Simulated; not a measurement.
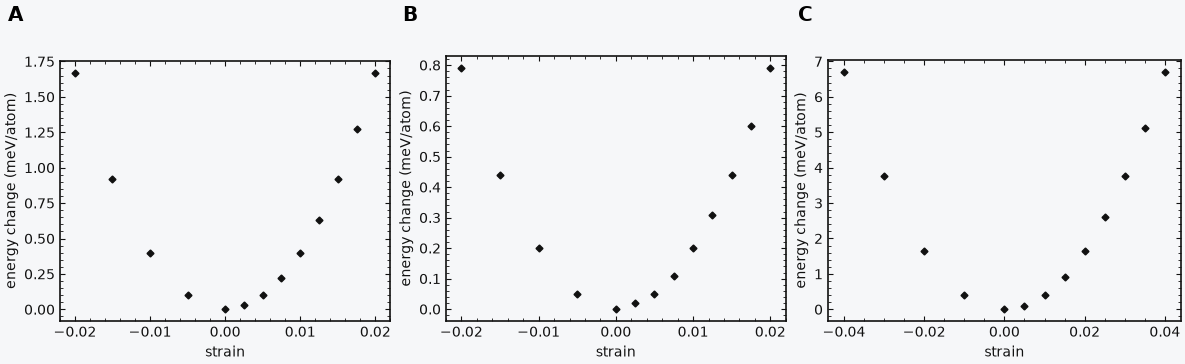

Each panel shows the energy change against strain for one of these solids: Si₂Ni, Fm-3m (No. 225), 13.5 Å³/atom, strain pattern [1, -1, 0, 0, 0, 0]; SrTiO₃, Pm-3m (No. 221), 12.2 Å³/atom, strain pattern [0, 0, 0, 1, 0, 0]; ZnO, P6_3mc (No. 186), 12.3 Å³/atom, strain pattern [0, 0, 0, 0, 1, 0].

Calculation: homogeneous strain of a crystal along one Voigt pattern with engineering shear, fractional coordinates fixed, by plane-wave density functional theory with PAW datasets, free energies less that of the undisturbed cell, pressure positive in compression; scalar-relativistic. Level: PBE, no spin polarisation.

Q: Which panel belongs to which solid?

A: A is Si₂Ni (energy change from 0.00 meV/atom to 1.67 meV/atom); B is ZnO (energy change from 0.00 meV/atom to 0.79 meV/atom); C is SrTiO₃ (energy change from 0.00 meV/atom to 6.70 meV/atom).

For Si₂Ni, limits of the calculation: no spin polarisation, a magnetic state may lie lower.

Cost: 27 of the runs behind this (PBE single point; inputs of 3 to 5 atoms) took 4.5 to 23 s of wall time each (median 14 s), on one thread of Intel Xeon Platinum 8259CL (Skylake/Cascade Lake) or Intel Xeon Platinum 8488C (Sapphire Rapids). The hosts were shared, so the times are rough. The program was a development build.
